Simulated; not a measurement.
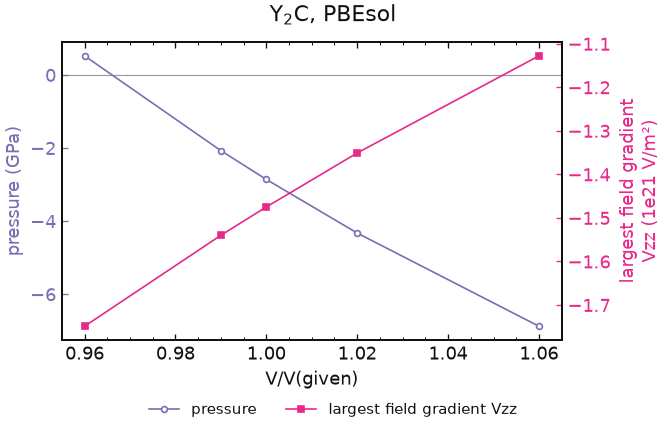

The picture above shows the pressure and largest field gradient Vzz against V/V(given) for Y₂C, space group R-3m (No. 166).

Cell as given: a = 6.343 Å, b = 6.343 Å, c = 6.343 Å, α = 33.20°, β = 33.20°, γ = 33.20°; 3 atoms.

How it was computed, with an electronic-structure code: periodic Kohn-Sham DFT of a crystal at fixed atoms, scaled to the stated factor times the given cell; pressure positive in compression. Level: PBEsol.

method frozen-core PAW; relativity scalar; k mesh 11×11×11; occupations Fermi–Dirac; smearing width 0.05 eV; wave cutoff 420 eV; PAW set soft_2.

V(given) is 22.71 Å³/atom.

The numbers behind the figure:

```csv
V/V(given),pressure (GPa),largest field gradient Vzz (1e21 V/m²)
0.96,0.519,-1.749
0.99,-2.075,-1.540
1.00,-2.862,-1.475
1.02,-4.329,-1.351
1.06,-6.879,-1.128
```

Limits of the calculation: PAW files made with PBE; no gap: field gradients move with the k mesh; the atomic fractions, and in a volume scan the shape, are frozen while scaling, which makes layered, chain and framework solids too stiff.

Cost: 5 timed runs behind this (inputs of 3 atoms) took 8.3 to 33 s of wall time each (median 9.7 s), on one thread of Arm Neoverse V2. Launch command: `dft run input.yaml --threads 1 --pin off --max-ram 4096MiB --backend cpu --events-out ev --progress --plain --runs-dir out`. The hosts were shared with other jobs. The program was a development build.
